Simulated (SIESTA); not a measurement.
## Energy of Rh along an even scaling of the cell

System: Rh (1 atom in the cell).
Method: Kohn-Sham DFT of a periodic cell, LDA, PseudoDojo 0.4 standard, converted to PSML, no spin polarisation (SIESTA 5.4.2).

The 7 runs differ only in the geometry, by an even scaling of the cell at fixed fractional positions. The structure derives from an entry of the Crystallography Open Database.

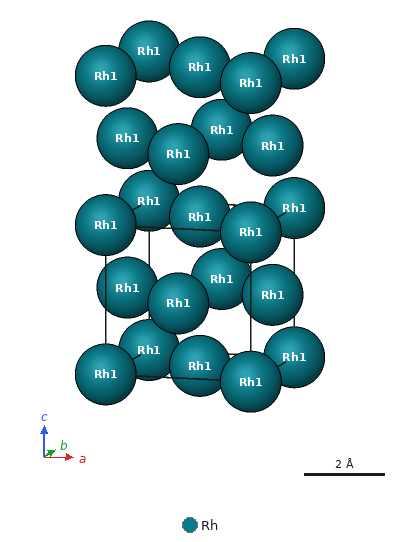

Figure 1. The structure of run 4 (spheres-only view of the cell 4 times as large as that of the calculation, set on its symmetry axes, repeated 1 × 1 × 2, seen slightly off an axis; atoms are numbered from 1 in the order of the input). An atom can appear more than once, as a periodic image.

### Input of run 4
```
SystemName                      Rhodium
SystemLabel                     Rh
NumberOfSpecies                 1
NumberOfAtoms                   1
%block ChemicalSpeciesLabel
  1  45 Rh
%endblock ChemicalSpeciesLabel

LatticeConstant                 1.0 Ang
%block LatticeVectors
     0.0000000000     1.8978500000     1.8978500000
     1.8978500000     0.0000000000     1.8978500000
     1.8978500000     1.8978500000     0.0000000000
%endblock LatticeVectors
AtomicCoordinatesFormat         Fractional
%block AtomicCoordinatesAndAtomicSpecies
     0.0000000000     0.0000000000     0.0000000000  1  Rh
%endblock AtomicCoordinatesAndAtomicSpecies

%block kgrid.MonkhorstPack
   12   0   0  0.0
    0  12   0  0.0
    0   0  12  0.0
%endblock kgrid.MonkhorstPack
XC.Functional                   LDA
XC.Authors                      PW92
PAO.BasisSize                   DZP
PAO.EnergyShift                 0.003 Ry
Mesh.Cutoff                     800 Ry
OccupationFunction              FD
ElectronicTemperature           0.05 eV
MaxSCFIterations                120
SCF.MustConverge                false
SCF.Mixer.Method                Pulay
SCF.Mixer.Weight                0.25
SCF.Mixer.History               8
SCF.DM.Tolerance                5.0e-05
SCF.H.Tolerance                 1.0e-03 eV
WriteForces                     true
Charge.Mulliken                 end
BandLinesScale                  ReciprocalLatticeVectors
%block BandLines
    1    0.000000   0.000000   0.000000  \Gamma
   12    0.500000   0.000000   0.500000  X
    6    0.500000   0.250000   0.750000  W
    4    0.375000   0.375000   0.750000  K
   13    0.000000   0.000000   0.000000  \Gamma
   11    0.500000   0.500000   0.500000  L
    8    0.625000   0.250000   0.625000  U
    4    0.500000   0.250000   0.750000  W
    9    0.500000   0.500000   0.500000  L
    8    0.375000   0.375000   0.750000  K
    1    0.625000   0.250000   0.625000  U
    4    0.500000   0.000000   0.500000  X
%endblock BandLines
%block PAO.Basis
  Rh 5
  n=4 0 2
    2.902 0.000
  n=5 0 2
    8.262 0.000
  n=4 1 2
    3.320 0.000
  n=5 1 1
    8.262
  n=4 2 2
    5.624 0.000
%endblock PAO.Basis
```

Command:
```bash
siesta < Rh.fdf > Rh.out 2>&1
```

Lattice vectors (Å) and fractional positions of run 4:
```
   0.000000    1.897850    1.897850
   1.897850    0.000000    1.897850
   1.897850    1.897850    0.000000
Rh  0.000000  0.000000  0.000000
```

Run 3 has the same physical settings and fractional positions; its lattice vectors (Å) are:
```
   0.000000    1.885112    1.885112
   1.885112    0.000000    1.885112
   1.885112    1.885112    0.000000
```

### Results, with one run withheld

```csv
run,volume per atom (Å³),"free energy per atom, from the lowest run given (meV)",pressure (GPa)
1,12.851,22.23,15.06
2,13.125,3.06,7.66
3,13.398,?,?
4,13.671,0.00,−5.20
5,13.945,13.62,−10.49
6,14.218,35.50,−15.18
7,14.492,65.01,−19.12
```

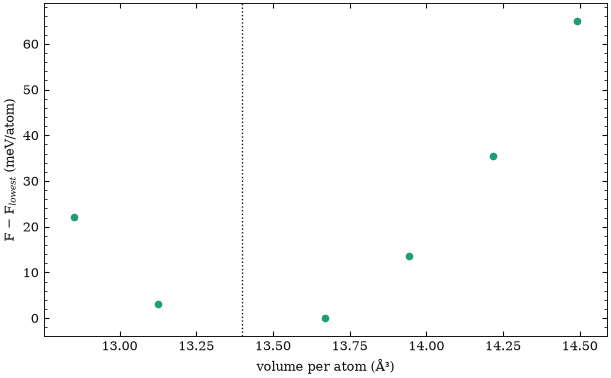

Figure 2. Free energy per atom of the runs given; the dotted line marks run 3.

Estimate the energy of run 3 from the others.

A cubic polynomial in V^(−2/3) (the Birch–Murnaghan form), fitted to the 6 runs given, misses them by at most 0.05 meV per atom. With x = V^(−2/3) − 0.17469 Å⁻², it reads F = 0.90814 − 4201.6 x + 9.0514e+05 x² + 2.7583e+06 x³ (meV per atom). At run 3 it gives −3.86 meV per atom, and the run itself gives −3.84. The slope of the fit gives a pressure −dF/dV of 0.75 GPa there, and the run prints 0.65 GPa. The two needn't agree exactly: the fit is approximate, and the printed stress carries an error of its own. The fit has its minimum at 13.430 Å³ per atom, where V d²F/dV² gives 307 GPa: the bulk modulus at this level, since symmetry fixes the shape and the positions.

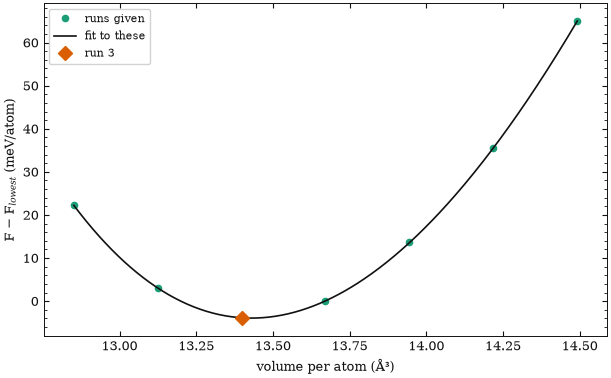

Figure 3. The fit and the withheld run.

### Some lines of the output (run 3)
```
[...]
outcell: Cell volume (Ang**3)        :     13.3981
stepf: Fermi-Dirac step function
siesta: Etot    =     -3190.769384
siesta: FreeEng =     -3190.774567
        iscf     Eharris(eV)        E_KS(eV)     FreeEng(eV)     dDmax    Ef(eV) dHmax(eV)
siesta: E_KS(eV) =            -3192.1311
siesta: E_KS - E_eggbox =     -3192.1311
siesta: Etot    =     -3192.131148
siesta: FreeEng =     -3192.139231
siesta:         Fermi =      -4.953876
siesta: Cell volume =         13.398054 Ang**3
    Orbital volume contribution        =           1.246504 eV
```

Notes: Points of doubt noted for this run: mulliken charges mean little with such far-reaching orbitals. With a small basis of atomic orbitals these values can differ much from converged plane-wave results.

Wall time of the runs: LDA band structure, 26 s on one thread of Intel Xeon 6975P-C (Granite Rapids); LDA single point (6 runs), 31 to 42 s each on one thread of Arm Neoverse V1. Launch command of the longest: `siesta Rh.fdf > Rh.out 2>&1`. This isn't a like-for-like benchmark. The hosts were shared with other jobs.
